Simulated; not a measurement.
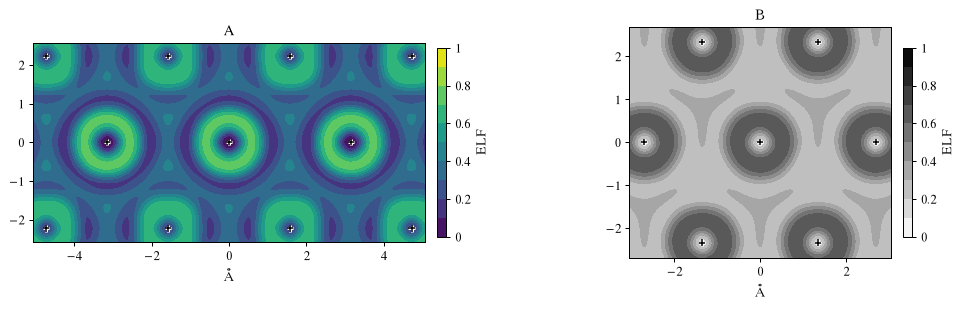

The electron localisation function of 2 systems, each on a plane through atoms (crosses mark nuclei in the plane).

These are results of DFT PBE+D3(BJ), scalar-relativistic, plane waves, PAW, not measurements.

System 1: TaRu, the (101) plane of the conventional cell. Space group Pm-3m; computed without spin polarisation.

```cif
data_structure
_symmetry_space_group_name_H-M 'P 1'
_symmetry_Int_Tables_number 1
_cell_length_a 3.1459
_cell_length_b 3.1459
_cell_length_c 3.1459
_cell_angle_alpha 90.000
_cell_angle_beta 90.000
_cell_angle_gamma 90.000
_cell_volume 31.13
loop_
_atom_site_label
_atom_site_type_symbol
_atom_site_fract_x
_atom_site_fract_y
_atom_site_fract_z
_atom_site_occupancy
Ta1 Ta 0.50000 0.50000 0.50000 1
Ru1 Ru 0.00000 0.00000 0.00000 1
```

System 2: Ru, the (001) plane of the conventional cell. Space group P6₃/mmc; computed without spin polarisation.

```
CELL_PARAMETERS angstrom
2.69753 0.00000 0.00000
-1.34876 2.33613 0.00000
0.00000 0.00000 4.26570
ATOMIC_POSITIONS crystal
Ru 0.33333 0.66667 0.25000
Ru 0.66667 0.33333 0.75000
```

Question: Match each panel to its system.

Answer: Panel A is system 1, TaRu: the plane holds Ta and Ru. Ta–Ru (2.72 Å): the ELF is about 0.30 at the midpoint; no localised pair shows between them. Panel B is system 2, Ru: the plane holds Ru. Ru–Ru (2.70 Å): the ELF is about 0.30 at the midpoint.

Cost: of two timed runs behind this (PBE+D3(BJ) cell relaxation; inputs of 2 atoms), the shorter needed 21 s of wall time and the longer 34 s, on one thread (processor not recorded). Launch command: `dft run input.yaml --threads 1 --pin off --max-ram 2560MiB --backend cpu --events-out ev --progress --plain --runs-dir out`. The program was a development build.
